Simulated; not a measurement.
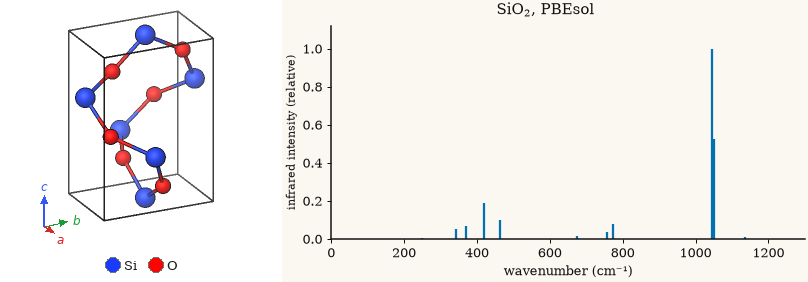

The plot gives the computed infrared spectrum of the zone-centre phonons for SiO₂, space group P3_221 (No. 154). The spectrum is scaled to its strongest line. These are zero-field (TO) frequencies; inactive modes don't show. The conventional cell is drawn beside the plot.

Starting cell:
```
CELL_PARAMETERS angstrom
4.95284 0.00000 0.00000
-2.47642 4.28928 0.00000
0.00000 0.00000 5.44434
ATOMIC_POSITIONS crystal
Si 0.00000 0.47085 0.33333
Si 0.52915 0.52915 0.00000
Si 0.47085 0.00000 0.66667
O 0.14665 0.73396 0.54710
O 0.58731 0.85335 0.88043
O 0.26604 0.41269 0.21377
O 0.41269 0.26604 0.78623
O 0.85335 0.58731 0.11957
O 0.73396 0.14665 0.45290
```

Method: perturbation theory at the zone centre of a relaxed insulator, optical modes (intensities summed over a level), dielectric tensors and Born charges, a negative frequency is imaginary, spin-unpolarised plane waves. Level: PBEsol.

- periodic directions: 3
- potentials: PAW
- wave cutoff: 420 eV
- k mesh: 6×6×4

**Which are the strongest infrared lines?**

The strongest infrared line is at 1044.1 cm⁻¹, followed by 1051.5 (53 % of it), 420.4 (19 % of it) and 464.4 (10 % of it).

Timing: the PBEsol phonon run behind this took 2 min on 4 threads of AMD EPYC (Zen 3), with a peak memory of 1.4 GiB. Launch command: `dft run input.yaml --threads 4 --pin off --max-ram 6451MiB --backend cpu --events-out ev --progress --plain --runs-dir out`. The host was shared, so the time is rough. The program was a development build.
